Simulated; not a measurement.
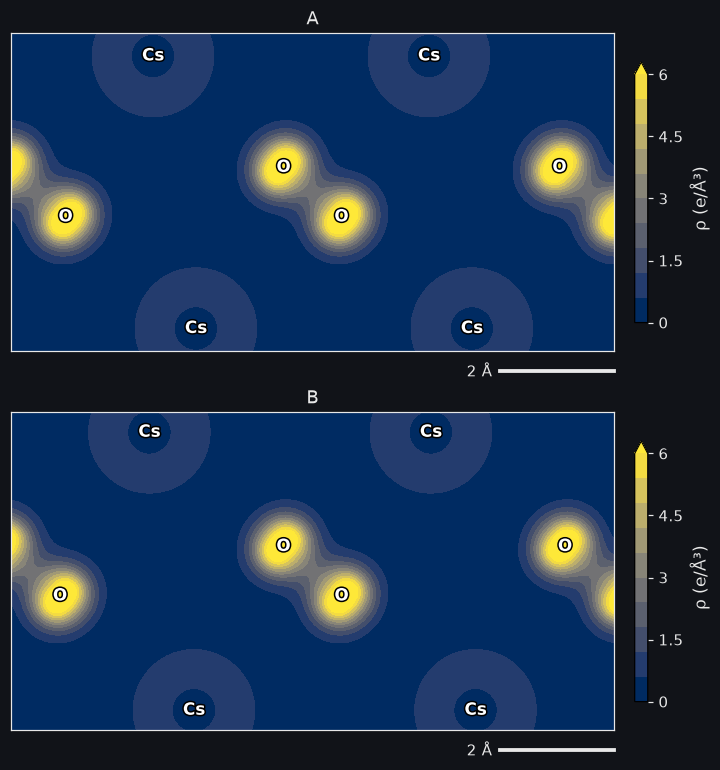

CsO2. The valence pseudo-density of two cells that differ in size, on the (11̄0) plane of each (indices in the axes of the calculation cell), at one length scale and on one colour scale; one has 24.5 and the other 26.0 Å³ an atom.

Theory: DFT PBE, scalar-relativistic, plane waves, PAW.

In a PAW calculation such maps are meaningful between the atoms, not at the nuclei.

The larger cell:

```xyz
3
Lattice="-2.2734 2.2734 3.7726 2.2734 -2.2734 3.7726 2.2734 2.2734 -3.7726" Properties=species:S:1:pos:R:3 pbc="T T T"
Cs    0.0000    0.0000    0.0000
O     0.0000    0.0000    3.1009
O     0.0000    0.0000    4.4442
```

The smaller cell: a = 4.858 Å, b = 4.858 Å, c = 4.858 Å, α = 125.29°, β = 125.29°, γ = 81.05°.

Which is the denser cell? Describe the effect of the change.

Answer. Panel A is the smaller cell, by 6 % in volume. From the larger cell to the smaller, Cs–O goes from 3.10 to 3.02 Å, and the density at its midpoint from 0.1 to 0.12 e/Å³; O–O goes from 1.34 to 1.34 Å; the pressure goes from −0.8 to 0.0 GPa.

Wall times with 3 atoms in the input: PBE fixed-volume relaxation, 70 s; PBE single point, 76 s. They ran on one thread of Intel Xeon Platinum 8259CL (Skylake/Cascade Lake). The times give a sense of scale, and aren't a controlled comparison. The hosts were shared, and the program was a development build.
